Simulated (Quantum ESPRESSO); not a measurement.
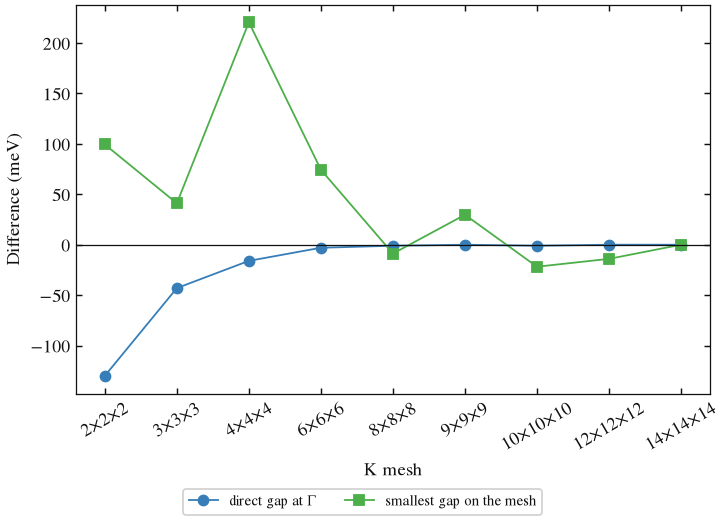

Gaps of zincblende BAs, space group F-43m (No. 216), 2 atoms in the primitive cell (cubic a = 4.777 Å) as the k mesh is raised, all else fixed. The plot shows differences from the last run. Method: PBE, PseudoDojo 0.4.1 SR PBE standard, no spin polarisation, no spin-orbit coupling, 1143 eV cutoff, Fermi-Dirac smearing of 0.14 eV (Quantum ESPRESSO 7.5).

Q: How well are these gaps converged with the k mesh?

A: The direct gap at Γ starts −130 meV from the last run and stays within 10 meV of it from 6×6×6 on. The smallest gap on the mesh also hangs on how near the points fall to the band edges: over the last three meshes it lies between 1.196 and 1.218 eV, so it isn't settled to 10 meV.

| k mesh | direct gap at Γ (eV) | smallest gap on the mesh (eV) |
| --- | --- | --- |
| 2×2×2 | 3.163 | 1.317 |
| 3×3×3 | 3.250 | 1.259 |
| 4×4×4 | 3.277 | 1.438 |
| 6×6×6 | 3.290 | 1.292 |
| 8×8×8 | 3.292 | 1.209 |
| 9×9×9 | 3.293 | 1.247 |
| 10×10×10 | 3.292 | 1.196 |
| 12×12×12 | 3.293 | 1.204 |
| 14×14×14 | 3.293 | 1.218 |

Spin-orbit coupling is left out, which matters for As. LDA, GGA and most meta-GGA functionals understate gaps.

Timing: 9 timed runs behind this (PBE single point; inputs of 2 atoms) took 2 to 46 s of wall time each (median 12 s), on one thread of Intel Xeon Platinum 8488C (Sapphire Rapids). Launch command: `OMP_NUM_THREADS=1 pw.x -in pw.in > pw.out`. The hosts were shared with other jobs.
